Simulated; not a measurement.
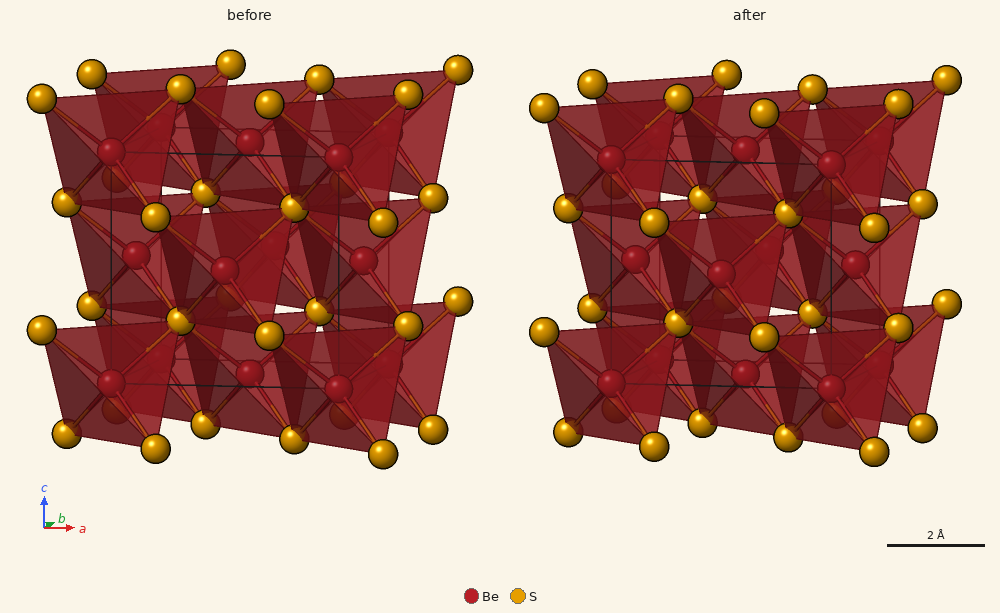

Left: a symmetric starting cell of BeS. Right: the same structure after one change, at the same scale. The picture is a polyhedral view of the conventional cell (4 times the calculation's cell), seen slightly off an axis. Lengths and directions refer to the drawn axes.

Method: DFT PBE, scalar-relativistic, plane waves, PAW. (plane-wave cutoff 420 eV; k-point mesh 8 × 8 × 8; occupations gaussian; smearing width 0.02 eV; no spin polarisation)

**What was changed?**

All lengths are scaled by −3.3 % (volume −9.4 %), the atoms keeping their fractional coordinates. No relaxation follows. The starting cell wasn't computed here and needn't be at equilibrium, so pressure and forces aren't due to the change alone.

**What does the change do?**

Near-neighbour distances before and after: Be–S 2.100 → 2.032 Å. The space group stays F-43m (No. 216). The pressure is 13.3 GPa (not all of it need come from the change, since the unchanged cell can be under pressure at this level too). All forces vanish by symmetry.

Run time: the PBE single point behind this (2 atoms in its input) took 0.56 s of wall time on one thread (processor not recorded). The program was a development build.
